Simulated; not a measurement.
System: GaPt3.

```
CELL_PARAMETERS angstrom
3.94247 0.00000 0.00000
0.00000 3.94247 0.00000
0.00000 0.00000 3.94247
ATOMIC_POSITIONS crystal
Ga 0.00000 0.00000 0.00000
Pt 0.00000 0.50000 0.50000
Pt 0.50000 0.50000 0.00000
Pt 0.50000 0.00000 0.50000
```

Space group Pm-3m; a cell that goes back to a database of computed crystals (as listed there, or changed since), not necessarily the ambient phase; computed pressure about −7 GPa in this cell; computed without spin polarisation.

All numbers below come from DFT PBE0, scalar-relativistic, plane waves, PAW.

### Predict the valence pseudo-density and electron localisation function between the atoms.

Ga–Pt (2.79 Å): the density is about 0.29 e/Å³ at the midpoint; the ELF is about 0.30 at the midpoint: no shared electron pair shows on this line.

### Does the calculation give a band gap?

It is metallic or semimetallic at this level of theory: no gap opens.

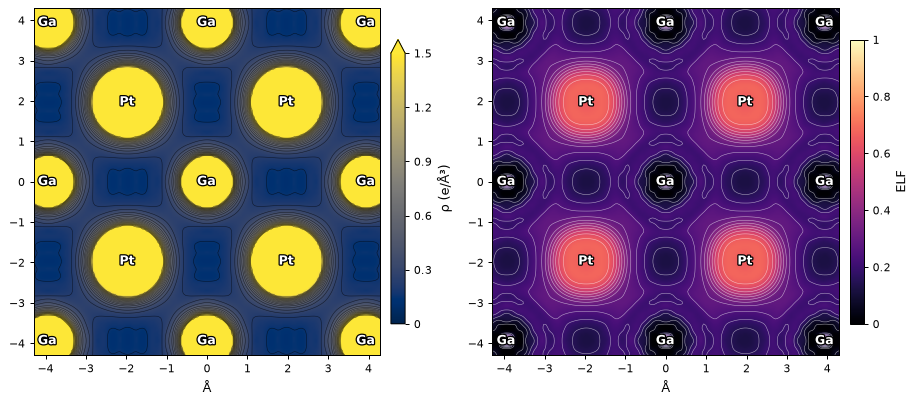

Computed valence pseudo-density and electron localisation function on the (100) plane of the conventional cell, in this order. 

The density is the valence pseudo-density of a PAW calculation; it isn't the true density close to the nuclei.

The PBE0 single point behind this (4 atoms in its input) needed 60 s of wall time on 2 threads of Intel Xeon 6975P-C (Granite Rapids). Launch command: `dft run input.yaml --threads 2 --pin off --max-ram 5120MiB --backend cpu --events-out ev --progress --plain --runs-dir out`. The host was shared, so the time is rough. The program was a development build.
